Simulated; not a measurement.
## Electronic structure of Si16C16F (cell charge −1, with a compensating background) (cell with a defect) in real space

Input

```
crystal:
  lattice:
    - [3.0919365181, -5.3553911431, 0.0]
    - [-6.1838730361, 0.0, 0.0]
    - [0.0, 0.0, -10.1485845747]
  atoms:
    - { symbol: Si, position: [0.1666666667, 0.3333333333, 0.2502091465] }
    - { symbol: Si, position: [0.1666666667, 0.3333333333, 0.7502091465] }
    - { symbol: Si, position: [0.6666666667, 0.3333333333, 0.2502091465] }
    - { symbol: Si, position: [0.6666666667, 0.3333333333, 0.7502091465] }
    - { symbol: Si, position: [0.1666666667, 0.8333333333, 0.2502091465] }
    - { symbol: Si, position: [0.1666666667, 0.8333333333, 0.7502091465] }
    - { symbol: Si, position: [0.6666666667, 0.8333333333, 0.2502091465] }
    - { symbol: Si, position: [0.6666666667, 0.8333333333, 0.7502091465] }
    - { symbol: Si, position: [0.3333333333, 0.1666666667, 0.0002091465] }
    - { symbol: Si, position: [0.3333333333, 0.1666666667, 0.5002091465] }
    - { symbol: Si, position: [0.8333333333, 0.1666666667, 0.0002091465] }
    - { symbol: Si, position: [0.8333333333, 0.1666666667, 0.5002091465] }
    - { symbol: Si, position: [0.3333333333, 0.6666666667, 0.0002091465] }
    - { symbol: Si, position: [0.3333333333, 0.6666666667, 0.5002091465] }
    - { symbol: Si, position: [0.8333333333, 0.6666666667, 0.0002091465] }
    - { symbol: Si, position: [0.8333333333, 0.6666666667, 0.5002091465] }
    - { symbol: C, position: [0.1666666667, 0.3333333333, 0.0622908535] }
    - { symbol: C, position: [0.1666666667, 0.3333333333, 0.5622908535] }
    - { symbol: C, position: [0.6666666667, 0.3333333333, 0.0622908535] }
    - { symbol: C, position: [0.6666666667, 0.3333333333, 0.5622908535] }
    - { symbol: C, position: [0.1666666667, 0.8333333333, 0.0622908535] }
    - { symbol: C, position: [0.1666666667, 0.8333333333, 0.5622908535] }
    - { symbol: C, position: [0.6666666667, 0.8333333333, 0.0622908535] }
    - { symbol: C, position: [0.6666666667, 0.8333333333, 0.5622908535] }
    - { symbol: C, position: [0.3333333333, 0.1666666667, 0.3122908535] }
    - { symbol: C, position: [0.3333333333, 0.1666666667, 0.8122908535] }
    - { symbol: C, position: [0.8333333333, 0.1666666667, 0.3122908535] }
    - { symbol: C, position: [0.8333333333, 0.1666666667, 0.8122908535] }
    - { symbol: C, position: [0.3333333333, 0.6666666667, 0.3122908535] }
    - { symbol: C, position: [0.3333333333, 0.6666666667, 0.8122908535] }
    - { symbol: C, position: [0.8333333333, 0.6666666667, 0.3122908535] }
    - { symbol: C, position: [0.8333333333, 0.6666666667, 0.8122908535] }
    - { symbol: F, position: [0.0092808531, 0.0035329781, 0.8932462008] }
total_charge: -1
basis:
  ecutwfc: 420
  xc_grid: 2
kpoints:
  mp_grid: { grid: [2, 2, 2], shift: [0.0, 0.0, 0.0] }
hamiltonian:
  xc: pbe
scf:
  occupations: { method: gaussian, width: 0.02 }
output:
  forces: true
  stress: false
  eigenvalues: true
  write_density: true
  write_potential: true
  elf: true
  volumetric_format: npy
relax:
  adjacent_minimum: "off"
  f_tol: 0.02
  max_steps: 60
```

Run with:

```sh
dft run input.yaml --threads 4 --pin off --max-ram 8192MiB --backend cpu --events-out ev --progress --plain --runs-dir out
```

The fields are those of the relaxed geometry.

Method: DFT PBE, scalar-relativistic, plane waves, PAW.

In a PAW calculation such maps are meaningful between the atoms, not at the nuclei.

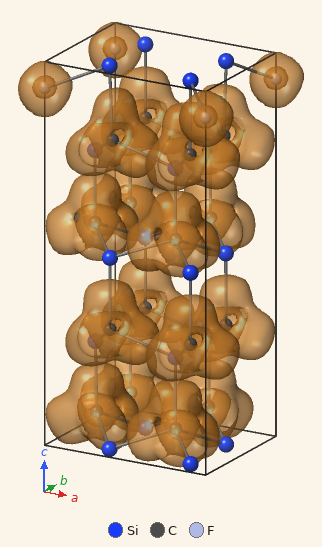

Figure 1. Isosurface of the ELF at 0.7 (orange), seen slightly off an axis. Core shells and regions of very low density are left out. Sticks mark near contacts.

Question: Describe the localisation domains.

Answer: The surface consists of 16 regions on C in which the atom's valence shell and bonds are merged and one region wrapped around F (its valence shell), counted in one cell of 33 atoms. Regions shared between cells count once. Profiles from the grid: Si–C (1.84 Å): the ELF peaks at about 0.95 between the atoms, as expected for a shared electron pair. Si–F (1.90 Å): the ELF peaks at about 0.80 in the valence shell of F, 0.6 Å from its nucleus, and is about 0.45 at the midpoint.

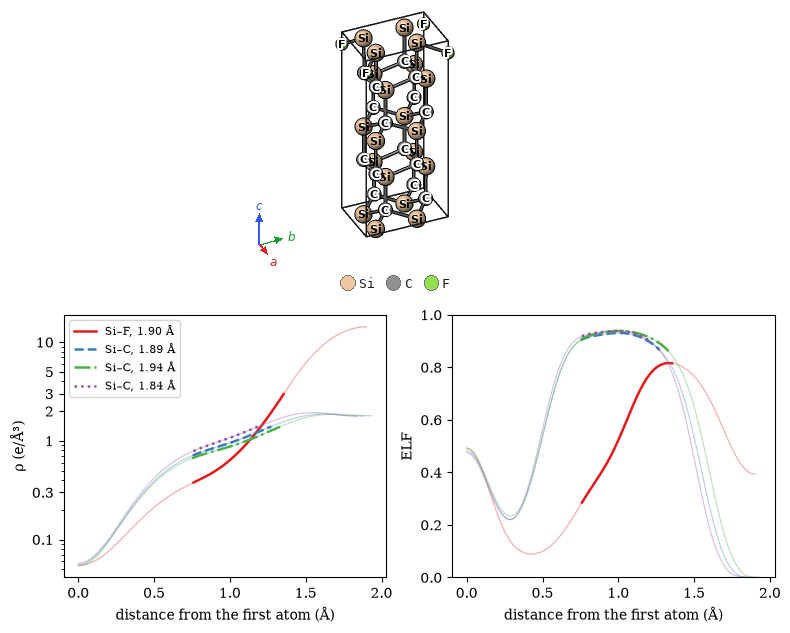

Figure 2. Valence electron density and ELF along straight lines between neighbouring atoms. Thin, pale parts lie inside the atomic spheres. The structure is drawn too.

Question: Compare the contacts.

Answer: Si–F (1.90 Å): the density is about 0.55 e/Å³ at the midpoint; the ELF peaks at about 0.80 in the valence shell of F, 0.6 Å from its nucleus, and is about 0.45 at the midpoint.
Si–C (1.89 Å): the density is about 0.89 e/Å³ at the midpoint; the ELF peaks at about 0.95 between the atoms: a covalent bond.
Si–C (1.94 Å): ρ is about 0.85 e/Å³ halfway; the ELF peaks at about 0.95 between the atoms.
Si–C (1.84 Å): ρ is about 0.97 e/Å³ halfway; the ELF peaks at about 0.95 between the atoms (localised, covalent bonding).

Question: Does the calculation give a band gap?

Answer: It is gapped, with a Kohn–Sham gap of 2.5 eV on the k-point mesh (the band edges may lie off the mesh, which would make the gap smaller).

Timing: the PBE relaxation behind this (33 atoms in its input) took 65 s (wall time) on 4 threads of Intel Xeon at 2.5 GHz (Skylake/Cascade Lake), with a peak memory of 1.2 GiB. The host was shared with other jobs. The program was a development build.
